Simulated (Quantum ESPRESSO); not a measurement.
**As: 7 runs along one coordinate**

System: As (1 atom in the cell).
Method: Kohn-Sham DFT of a periodic cell, LDA, GBRV 1.5 LDA, no spin polarisation (Quantum ESPRESSO 7.5).

The 7 runs differ only in the geometry, by an even scaling of the cell at fixed fractional positions. The structure derives from a Materials Project entry.

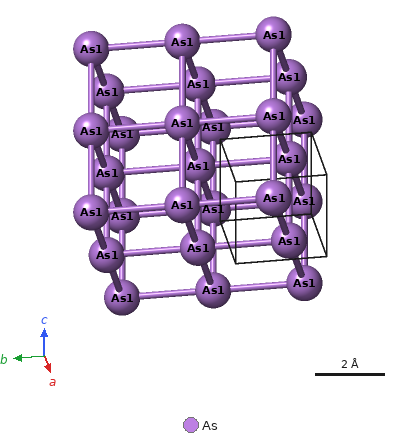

Figure 1. The structure of run 4 (ball-and-stick view of the cell of the calculation, repeated 3 × 3 × 3, seen at an oblique angle; atoms are numbered from 1 in the order of the input). An atom can appear more than once, as a periodic image.

## Input of run 4
```
&CONTROL
  calculation = 'scf'
  prefix = 'pwscf'
  outdir = './tmp'
  pseudo_dir = './pseudo'
  tstress = .true.
  disk_io = 'nowf'
/
&SYSTEM
  ibrav = 0
  nat = 1
  ntyp = 1
  ecutwfc = 45
  ecutrho = 360
  nbnd = 7
  occupations = 'smearing'
  smearing = 'fd'
  degauss = 0.00367493
/
&ELECTRONS
  conv_thr = 2d-10
  electron_maxstep = 120
  mixing_beta = 0.5
/
ATOMIC_SPECIES
As    74.9216 as_lda_v1.uspp.F.UPF
CELL_PARAMETERS angstrom
   2.7036817444    0.0000000000    0.0000000000
   0.0000000000    2.7036817444    0.0000000000
   0.0000000000    0.0000000000    2.7036817444
ATOMIC_POSITIONS crystal
As     0.5000000000    0.5000000000    0.5000000000
K_POINTS automatic
10 10 10 0 0 0
```

Command:
```bash
OMP_NUM_THREADS=1 mpirun -n 2 pw.x -nk 2 -in pw.in > pw.out
```

Lattice vectors (Å) and fractional positions of run 4:
```
   2.703682    0.000000    0.000000
   0.000000    2.703682    0.000000
   0.000000    0.000000    2.703682
As  0.500000  0.500000  0.500000
```

Run 2 differs from it as follows:
```diff
-   2.7036817444    0.0000000000    0.0000000000
-   0.0000000000    2.7036817444    0.0000000000
-   0.0000000000    0.0000000000    2.7036817444
+   2.6671410253    0.0000000000    0.0000000000
+   0.0000000000    2.6671410253    0.0000000000
+   0.0000000000    0.0000000000    2.6671410253
```

## Results, with one run withheld

| run | volume per atom (Å³) | free energy per atom, from the lowest run given (meV) | pressure (GPa) |
| --- | --- | --- | --- |
| 1 | 18.578 | 5.38 | 3.23 |
| 2 | 18.973 | ? | ? |
| 3 | 19.368 | 0.00 | −0.95 |
| 4 | 19.764 | 4.41 | −2.71 |
| 5 | 20.159 | 12.98 | −4.30 |
| 6 | 20.554 | 25.34 | −5.73 |
| 7 | 20.949 | 41.05 | −7.01 |

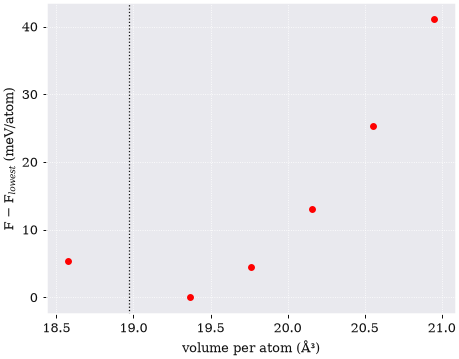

Figure 2. Free energy per atom of the runs given; the dotted line marks run 2.

What should run 2 give?

A cubic polynomial in V^(−2/3) (the Birch–Murnaghan form), fitted to the 6 runs given, misses them by at most 0.02 meV per atom. With x = V^(−2/3) − 0.13631 Å⁻², it reads F = 6.3389 − 4245.1 x + 6.5723e+05 x² − 4.1949e+05 x³ (meV per atom). At run 2 it gives 0.16 meV per atom, and the run itself gives 0.12. The slope of the fit gives a pressure −dF/dV of 1.06 GPa there, and the run prints 1.02 GPa. The fit has its minimum at 19.183 Å³ per atom, where V d²F/dV² gives 94.4 GPa: the bulk modulus at this level, since symmetry fixes the shape and the positions.

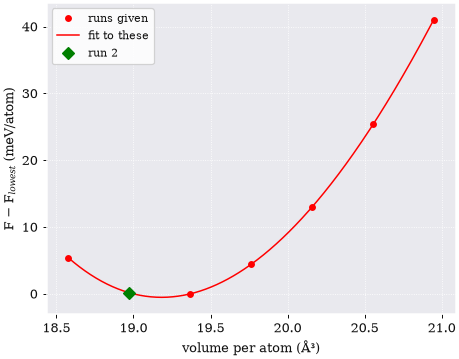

Figure 3. The fit and the withheld run.

## Some lines of the output (run 2)
```
[...]
     unit-cell volume          =     128.0367 (a.u.)^3
     number of k points=    56  Fermi-Dirac smearing, width (Ry)=  0.0037
     total energy              =     -39.80141947 Ry
     total energy              =     -39.80138477 Ry
     total energy              =     -39.80140384 Ry
     total energy              =     -39.80141921 Ry
     the Fermi energy is     8.4863 ev
!    total energy              =     -39.80141921 Ry
     The total energy is F=E-TS. E is the sum of the following terms:
     Computing stress (Cartesian axis) and pressure
          total   stress  (Ry/bohr**3)                   (kbar)     P=       10.22
```

Run times: 7 timed runs behind this (LDA single point) needed 2.2 to 2.3 s of wall time each (median 2.2 s), on 2 MPI ranks of AMD EPYC 9R45 (Zen 5). The hosts were shared, so the times are rough.
